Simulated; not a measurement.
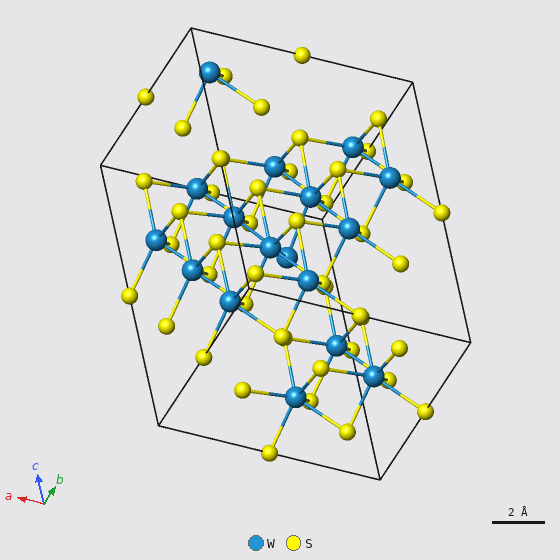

Shown here is a ball-and-stick view of the crystal, taken from a general direction. One supercell is framed, with atoms on its boundary repeated. The host is WS2, in a cell of 48 sites, and the cell carries a charge of +1.

**Where does the cell differ from the host, and how?**

Tungsten on a sulfur site (an antisite). It is bonded to three W in a trigonal pyramidal arrangement at about 2.6 Å. Some metal-metal contacts may not be counted.

The numbers come from DFT PBE, scalar-relativistic, plane waves, PAW, using a kinetic-energy cutoff of 420 eV, 2×2×2 k-mesh, Gaussian smearing of 0.01 eV, collinear spins.

**Does the defect carry a magnetic moment?**

Yes, a net moment of 1.0 μB per cell in this solution, though bands are partly filled on the k-mesh, so it needn't be a moment of the defect.

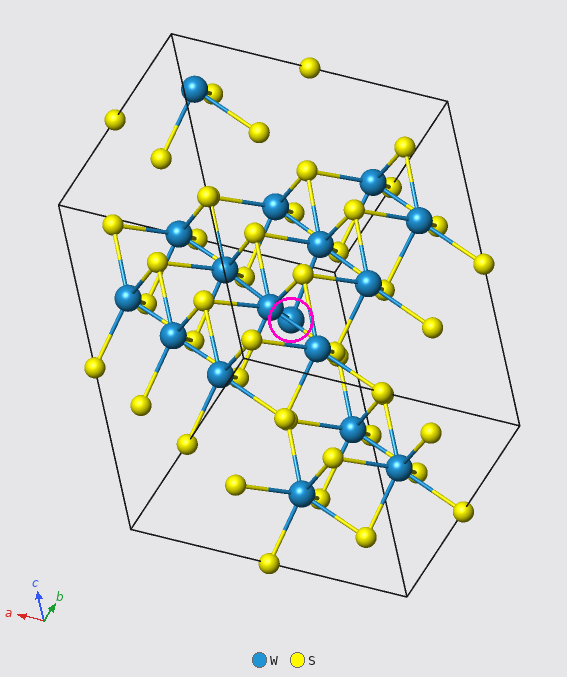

The same cell with a ring at the defect's site.

The atoms were relaxed in the host's cell with DFT PBE, scalar-relativistic, plane waves, PAW.

Timing: a run of the PBE relaxation behind this (48 atoms in its input) took 2.3 min of wall time on 4 threads of Intel Xeon Platinum 8559C (Emerald Rapids), with a peak memory of 4.7 GiB. The machine was shared, so the time is rough. The program was a development build.
